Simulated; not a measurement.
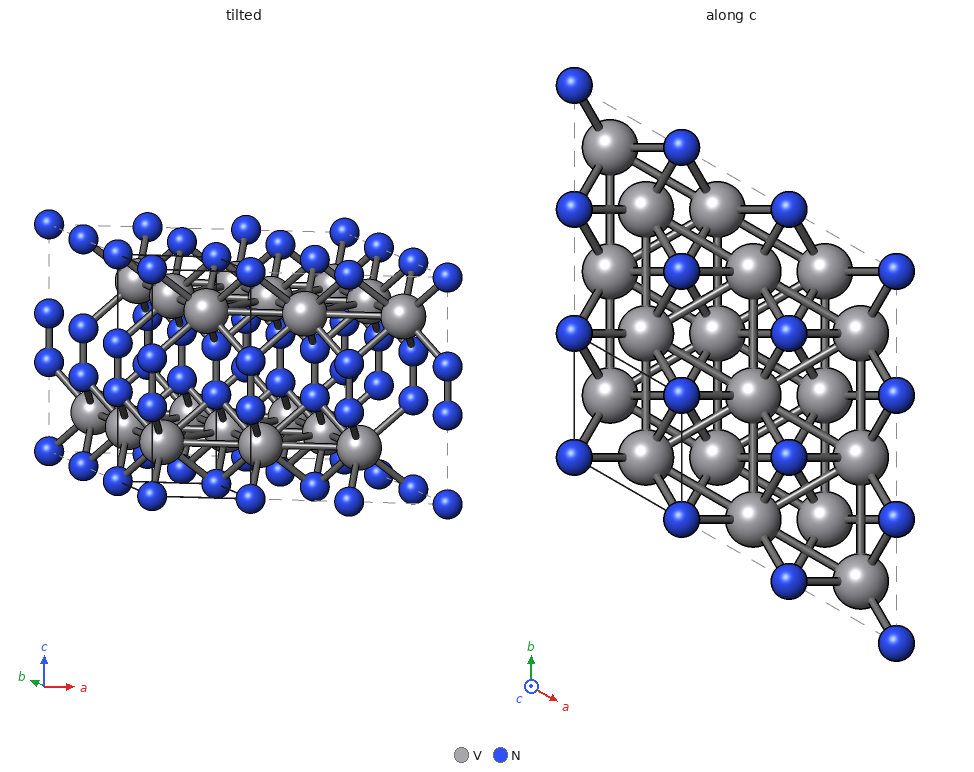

View slightly off an axis and along the c axis, drawn as a ball-and-stick model. A block of 3×3×1 cells is shown, with one conventional unit cell in solid outline.

V₂N₃, space group P-3m1 (No. 164), a = 2.70 Å, b = 2.70 Å, c = 6.20 Å, α = 90.00°, β = 90.00°, γ = 120.00°.

Level of theory and settings: DFT PBEsol, scalar-relativistic, plane waves, PAW, wavefunction cutoff 420 eV, an 18×18×8 k-point grid, Gaussian smearing of 0.15 eV, no spin polarisation.

Question: Predict the gap.

Answer: No gap: in this calculation bands cross the Fermi level.

Question: What pressure does the calculation give for this cell?

Answer: The computed pressure is 20.4 GPa (compressed: it would expand). The stress isn't hydrostatic: its largest component is 25.3 GPa in size.

Its origin is a structure listed in the Materials Project. The cell was then strained or its atoms displaced on purpose. It was the input of a calculation with the program.

At this level of theory the run's own cell isn't at rest (compressed, at 20 GPa), so its distances can differ from those at equilibrium, the more so the softer the solid.

Time and hardware: the PBEsol single point behind this (5 atoms in its input) took 11 s (wall time) on one thread of virtual AMD Turin (Zen 5), with a peak memory of 0.5 GiB. Command: `dft run input.yaml --threads 1 --pin off --max-ram 2560MiB --backend cpu --events-out ev --progress --plain --runs-dir out`. The host was shared with other jobs. The program was a development build.
